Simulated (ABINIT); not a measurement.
## Run report: TlI, fields calculation (part 1 of 2)

The run: fields calculation of TlI (2 atoms in the cell). Method and program: Kohn-Sham DFT of a periodic cell, PBE, JTH PAW PBE v2.0 sp, spin-polarised (ABINIT 10.8.3).

The structure derives from an entry of the Crystallography Open Database. The geometry was changed: volume scaled by 0.96.

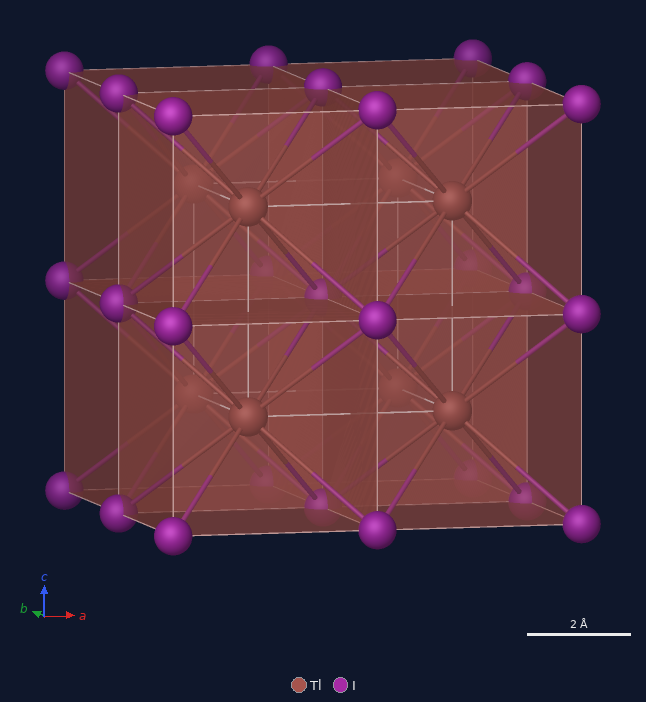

**Figure 1.** The structure as given in the input (polyhedral view of the cell of the calculation, seen slightly off an axis; polyhedra are completed across the faces of the cell).

### The input
```
# Pseudopotentials
pp_dirpath "./"
pseudos "Tl.GGA_PBE-JTH_sp.xml, I.GGA_PBE-JTH.xml"

# Structure
structure "poscar:POSCAR"
natom 2
chkprim 0
chksymtnons 0
tolsym 1.0e-6

# Plane-wave basis
ecut 15.0
pawecutdg 30.0

# k points
kptopt 1
ngkpt 6 6 6
nshiftk 1
shiftk 0.0 0.0 0.0

# Exchange and correlation
ixc 11

# Bands and occupations
nband 9
occopt 1

# Spin
nsppol 2
spinat
     0.0000000000     0.0000000000     0.5000000000
     0.0000000000     0.0000000000     0.0000000000
spinmagntarget 0.0

# SCF cycle
nstep 100
tolvrs 1.0e-9
diemac 6.0

# Output
iomode 3
prtwf 0
prteig 0
prtebands 0
enunit 1
prtvol 2
prtden 1
prtvha 1
prtvclmb 1
prtpot 1
```

### File POSCAR
```
TlI
1.0
    4.1412633152      0.0000000000      0.0000000000
    0.0000000000      4.1412633152      0.0000000000
    0.0000000000      0.0000000000      4.1412633152
Tl I
1 1
Direct
    0.0000000000      0.0000000000      0.0000000000  Tl
    0.5000000000      0.5000000000      0.5000000000  I
```

Hardware: 1 thread of Arm Neoverse V1, 24 GiB of memory available, shared host.

Command:
```bash
abinit run.abi > log 2>&1
```

### The program's output
```
.Version 10.8.3 of ABINIT
 Symmetries : space group Pm -3 m (#221); Bravais cP (primitive cubic)
================================================================================
 Values of the parameters that define the memory need of the present run
     intxc =       0    ionmov =       0      iscf =      17    lmnmax =       8
     lnmax =       4     mgfft =      30  mpssoang =       2    mqgrid =    3001
     natom =       2  nloc_mem =       2    nspden =       2   nspinor =       1
    nsppol =       2      nsym =      48    n1xccc =       1    ntypat =       2
    occopt =       1   xclevel =       2
       mpw =        1344          nfft =       27000          nkpt =          20
 PAW method is used; the additional fine FFT grid is defined by:
   mgfftf=        40    nfftf =     64000
================================================================================
================================================================================

--------------------------------------------------------------------------------
------------- Echo of variables that govern the present computation ------------
--------------------------------------------------------------------------------
 -outvars: echo values of preprocessed input variables --------
            acell      1.0000000000E+00  1.0000000000E+00  1.0000000000E+00 Bohr
              amu      2.04383300E+02  1.26904470E+02
          chkprim           0
      chksymtnons           0
           diemac      6.00000000E+00
             ecut      1.50000000E+01 Hartree
           enunit           1
              ixc          11
         kptrlatt        6    0    0      0    6    0      0    0    6
          kptrlen      4.69551209E+01
            natom           2
            nband           9
            ngfft          30      30      30
          ngfftdg          40      40      40
             nkpt          20
           nspden           2
           nsppol           2
            nstep         100
             nsym          48
           ntypat           2
        pawecutdg      3.00000000E+01 Hartree
         pawxcdev           0
        prtebands           0
           prteig           0
           prtpot           1
         prtvclmb           1
           prtvha           1
           prtvol           2
            prtwf           0
            rprim      7.8258534810E+00  0.0000000000E+00  0.0000000000E+00
                       0.0000000000E+00  7.8258534810E+00  0.0000000000E+00
                       0.0000000000E+00  0.0000000000E+00  7.8258534810E+00
          spgroup         221
           spinat      0.0000000000E+00  0.0000000000E+00  5.0000000000E-01
                       0.0000000000E+00  0.0000000000E+00  0.0000000000E+00
   spinmagntarget      0.00000000E+00
           tolsym      1.00000000E-06
           tolvrs      1.00000000E-09
            typat      1  2
           useylm           1
           xangst      0.0000000000E+00  0.0000000000E+00  0.0000000000E+00
                       2.0706316576E+00  2.0706316576E+00  2.0706316576E+00
            xcart      0.0000000000E+00  0.0000000000E+00  0.0000000000E+00
                       3.9129267405E+00  3.9129267405E+00  3.9129267405E+00
             xred      0.0000000000E+00  0.0000000000E+00  0.0000000000E+00
                       5.0000000000E-01  5.0000000000E-01  5.0000000000E-01
            znucl       81.00000   53.00000

================================================================================

 chkinp: Checking input parameters for consistency.
 This is a calculation with spin-up and spin-down wavefunctions,         ... nsppol=  2
 in which the target spin-polarization is zero.                  ... spinmagntarget=   0.00
 Tip ... It might be possible that the ground state is either non-spin-polarized, or antiferromagnetic.
 In the former case, it is advantageous to use nsppol=1 and nspden=1,
 while in the latter  case, it is advantageous to use nsppol=1 and nspden=2.

================================================================================
== DATASET  1 ==================================================================

--- !DatasetInfo
iteration_state: {dtset: 1, }
dimensions: {natom: 2, nkpt: 20, mband: 9, nsppol: 2, nspinor: 1, nspden: 2, mpw: 1344, }
cutoff_energies: {ecut:  15.0, pawecutdg:  30.0, }
electrons: {nelect:   1.00000000E+01, charge:   0.00000000E+00, occopt:   1.00000000E+00, tsmear:   1.00000000E-02, }
meta: {optdriver: 0, ionmov: 0, optcell: 0, iscf: 17, paral_kgb: 0, }
...

 Exchange-correlation functional for the present dataset will be:
  GGA: Perdew-Burke-Ernzerhof functional - ixc=11
  J.P.Perdew, K.Burke, M.Ernzerhof, PRL 77, 3865 (1996)

 Real(R)+Recip(G) space primitive vectors, cartesian coordinates (Bohr,Bohr^-1):
 R(1)=  7.8258535  0.0000000  0.0000000  G(1)=  0.1277816  0.0000000  0.0000000
 R(2)=  0.0000000  7.8258535  0.0000000  G(2)=  0.0000000  0.1277816  0.0000000
 R(3)=  0.0000000  0.0000000  7.8258535  G(3)=  0.0000000  0.0000000  0.1277816
 Unit cell volume ucvol=  4.7928644E+02 bohr^3
 Angles (23,13,12)=  9.00000000E+01  9.00000000E+01  9.00000000E+01 degrees

 Coarse grid specifications (used for wave-functions):

 getcut: wavevector=  0.0000  0.0000  0.0000  ngfft=  30  30  30
         ecut(hartree)=     15.000   => boxcut(ratio)=   2.19876

 Fine grid specifications (used for densities):

 getcut: wavevector=  0.0000  0.0000  0.0000  ngfft=  40  40  40
         ecut(hartree)=     30.000   => boxcut(ratio)=   2.07302

--- Pseudopotential description ------------------------------------------------
- pspini: atom type   1  psp file is ./Tl.GGA_PBE-JTH_sp.xml
 Pseudopotential format is: paw10
 basis_size (lnmax)=  4 (lmn_size=  8), orbitals=   0   0   1   1
 Spheres core radius: rc_sph= 2.90164536
 Shapefunction is SIN type: shapef(r)=[sin(pi*r/rshp)/(pi*r/rshp)]**2
 Radius for shape functions =  2.20344523
 Compensation charge density is not taken into account in XC energy/potential

- pspini: atom type   2  psp file is ./I.GGA_PBE-JTH.xml
 Pseudopotential format is: paw10
 basis_size (lnmax)=  4 (lmn_size=  8), orbitals=   0   0   1   1
 Spheres core radius: rc_sph= 2.30022271
 Shapefunction is SIN type: shapef(r)=[sin(pi*r/rshp)/(pi*r/rshp)]**2
 Radius for shape functions =  2.10879093
 Compensation charge density is not taken into account in XC energy/potential

   3.15733148E+03                                ecore*ucvol(ha*bohr**3)
--------------------------------------------------------------------------------

================================================================================

--- !BeginCycle
iteration_state: {dtset: 1, }
solver: {iscf: 17, nstep: 100, nline: 4, wfoptalg: 10, }
tolerances: {tolvrs: 1.00E-09, }
...

     iter   Etot(hartree)      deltaE(h)  residm     nres2   difmagsph maxmagsph
 ETOT  1  -13.870245559158    -1.387E+01 1.076E-01 4.499E-01 1.718E-02 1.718E-02
 ETOT  2  -13.905813564669    -3.557E-02 1.794E-02 5.244E-02 1.607E-02 7.294E-03
 ETOT  3  -13.905806382650     7.182E-06 5.076E-03 1.272E-02 1.853E-03 5.441E-03
 ETOT  4  -13.905957411697    -1.510E-04 1.231E-03 5.678E-04 3.364E-03 2.077E-03
 ETOT  5  -13.905976226004    -1.881E-05 7.592E-04 8.614E-05 1.197E-03 9.706E-04
 ETOT  6  -13.905980073930    -3.848E-06 6.361E-04 6.210E-06 6.771E-04 4.635E-04
 ETOT  7  -13.905980317455    -2.435E-07 3.351E-04 8.488E-07 2.722E-04 1.913E-04
 ETOT  8  -13.905980352804    -3.535E-08 2.508E-04 4.359E-08 1.310E-04 6.031E-05
 ETOT  9  -13.905980354302    -1.498E-09 1.215E-04 1.288E-08 3.553E-05 2.478E-05
 ETOT 10  -13.905980354602    -3.000E-10 8.736E-05 7.151E-10 1.921E-05 5.571E-06

 At SCF step   10       nres2   =  7.15E-10 < tolvrs=  1.00E-09 =>converged.

 Cartesian components of stress tensor (hartree/bohr^3)
  sigma(1 1)= -7.90230310E-05  sigma(3 2)=  0.00000000E+00
  sigma(2 2)= -7.90230310E-05  sigma(3 1)=  0.00000000E+00
  sigma(3 3)= -7.90230310E-05  sigma(2 1)=  0.00000000E+00

--- !ResultsGS
iteration_state: {dtset: 1, }
comment   : Summary of ground state results
lattice_vectors:
- [  7.8258535,   0.0000000,   0.0000000, ]
- [  0.0000000,   7.8258535,   0.0000000, ]
- [  0.0000000,   0.0000000,   7.8258535, ]
lattice_lengths: [   7.82585,    7.82585,    7.82585, ]
lattice_angles: [ 90.000,  90.000,  90.000, ] # degrees, (23, 13, 12)
lattice_volume:   4.7928644E+02
convergence: {deltae: -3.000E-10, res2:  7.151E-10, residm:  8.736E-05, diffor: null, }
etotal    :  -1.39059804E+01
entropy   :   0.00000000E+00
fermie    :  -5.45211256E-01
cartesian_stress_tensor: # hartree/bohr^3
- [ -7.90230310E-05,   0.00000000E+00,   0.00000000E+00, ]
- [  0.00000000E+00,  -7.90230310E-05,   0.00000000E+00, ]
- [  0.00000000E+00,   0.00000000E+00,  -7.90230310E-05, ]
pressure_GPa:   2.3249E+00
xred      :
- [  0.0000E+00,   0.0000E+00,   0.0000E+00, Tl]
- [  5.0000E-01,   5.0000E-01,   5.0000E-01,  I]
cartesian_forces: # hartree/bohr
- [ -0.00000000E+00,  -0.00000000E+00,  -0.00000000E+00, ]
- [ -0.00000000E+00,  -0.00000000E+00,  -0.00000000E+00, ]
force_length_stats: {min:   0.00000000E+00, max:   0.00000000E+00, mean:   0.00000000E+00, }
...

 Integrated electronic and magnetization densities in atomic spheres:
 ------------------------------------------------------------------------------------------------------------
 Radius=ratsph(iatom), smearing ratsm=  0.0000. Diff(up-dn)=approximate z local magnetic moment.
    Atom    Radius    up_density   dn_density  Total(up+dn)  Diff(up-dn)
    1 Tl   2.90165     0.882615     0.882614      1.765229     0.000001
    2  I   2.30022     2.007079     2.007084      4.014163    -0.000006
 ------------------------------------------------------------------------------------------------------------
  Sum:                 2.889694     2.889699      5.779392    -0.000005
 Total magnetization (from the atomic spheres):               -0.000005
 Total magnetization (exact up - dn):                          0.000000

================================================================================

 ----iterations are completed or convergence reached----

 Mean square residual over all n,k,spin=   44.227E-08; max=  87.357E-06
   0.0000  0.0000  0.0000    1  2.93020E-09 kpt; spin; max resid(k); each band:
  3.11E-13 7.40E-13 3.52E-14 4.13E-14 7.86E-14 2.45E-13 2.93E-09 1.14E-13
  5.73E-13
   0.1667  0.0000  0.0000    1  1.61327E-09 kpt; spin; max resid(k); each band:
  4.13E-13 1.38E-12 4.56E-13 4.01E-14 3.61E-14 6.79E-13 3.47E-13 2.14E-13
  1.61E-09
   0.3333  0.0000  0.0000    1  1.60095E-12 kpt; spin; max resid(k); each band:
  4.67E-13 1.60E-12 2.19E-14 2.04E-14 6.78E-13 7.84E-13 1.25E-13 1.25E-13
  3.61E-14
   0.5000  0.0000  0.0000    1  1.49345E-12 kpt; spin; max resid(k); each band:
  2.50E-13 1.49E-12 2.24E-14 2.42E-14 6.77E-13 1.38E-12 5.32E-14 4.03E-14
  1.68E-13
   0.1667  0.1667  0.0000    1  4.12437E-12 kpt; spin; max resid(k); each band:
  4.44E-13 2.00E-12 3.85E-13 3.62E-14 4.72E-13 1.02E-12 8.29E-13 2.13E-12
  4.12E-12
   0.3333  0.1667  0.0000    1  2.19507E-12 kpt; spin; max resid(k); each band:
  3.70E-13 2.20E-12 5.19E-13 2.34E-14 5.93E-13 1.24E-12 5.93E-13 1.58E-13
  1.05E-12
   0.5000  0.1667  0.0000    1  1.62467E-12 kpt; spin; max resid(k); each band:
  2.18E-13 1.62E-12 4.73E-13 7.26E-13 2.47E-14 7.96E-13 3.66E-13 4.08E-14
  6.54E-13
   0.3333  0.3333  0.0000    1  9.42188E-11 kpt; spin; max resid(k); each band:
  2.19E-13 1.69E-12 3.13E-13 7.96E-13 1.72E-14 1.85E-12 1.76E-13 1.92E-13
  9.42E-11
   0.5000  0.3333  0.0000    1  2.10199E-11 kpt; spin; max resid(k); each band:
  2.17E-13 1.29E-12 3.81E-13 8.11E-13 1.20E-14 1.33E-12 5.90E-13 1.40E-13
  2.10E-11
   0.5000  0.5000  0.0000    1  1.35857E-11 kpt; spin; max resid(k); each band:
  2.11E-13 6.19E-14 2.80E-13 2.96E-13 1.59E-14 1.20E-13 9.52E-14 8.59E-14
  1.36E-11
   0.1667  0.1667  0.1667    1  1.78289E-12 kpt; spin; max resid(k); each band:
  4.99E-13 1.78E-12 3.36E-13 6.32E-13 2.96E-13 9.32E-13 1.04E-12 8.67E-13
  1.04E-12
   0.3333  0.1667  0.1667    1  3.06683E-11 kpt; spin; max resid(k); each band:
  2.98E-13 2.00E-12 3.55E-13 6.50E-13 5.09E-13 4.77E-13 1.92E-13 7.36E-13
  3.07E-11
   0.5000  0.1667  0.1667    1  2.23224E-10 kpt; spin; max resid(k); each band:
  1.73E-13 1.62E-12 3.92E-13 7.06E-13 6.36E-13 3.68E-13 3.54E-14 9.71E-14
  2.23E-10
   0.3333  0.3333  0.1667    1  3.79467E-08 kpt; spin; max resid(k); each band:
  1.71E-13 1.55E-12 2.54E-13 7.13E-13 6.25E-13 3.52E-13 3.41E-13 1.04E-12
  3.79E-08
   0.5000  0.3333  0.1667    1  3.99642E-08 kpt; spin; max resid(k); each band:
  1.79E-13 1.69E-12 2.75E-13 7.43E-13 5.77E-13 2.05E-13 3.78E-13 4.97E-13
  4.00E-08
   0.5000  0.5000  0.1667    1  3.01960E-12 kpt; spin; max resid(k); each band:
  1.60E-13 3.62E-13 2.28E-13 2.36E-13 6.58E-13 2.98E-13 2.98E-13 3.31E-13
  3.02E-12
   0.3333  0.3333  0.3333    1  2.94661E-07 kpt; spin; max resid(k); each band:
  1.20E-13 1.67E-12 6.42E-14 6.50E-14 1.17E-12 2.07E-13 2.05E-13 5.11E-13
  2.95E-07
   0.5000  0.3333  0.3333    1  7.09631E-05 kpt; spin; max resid(k); each band:
  1.09E-13 1.28E-12 1.12E-12 5.57E-13 5.91E-14 1.23E-13 6.70E-13 3.35E-13
  7.10E-05
   0.5000  0.5000  0.3333    1  3.13502E-08 kpt; spin; max resid(k); each band:
```

Cost: the ABINIT run behind this (2 atoms in its input) took 15 s (wall time) on one thread of Arm Neoverse V1. The machine was shared with other jobs.
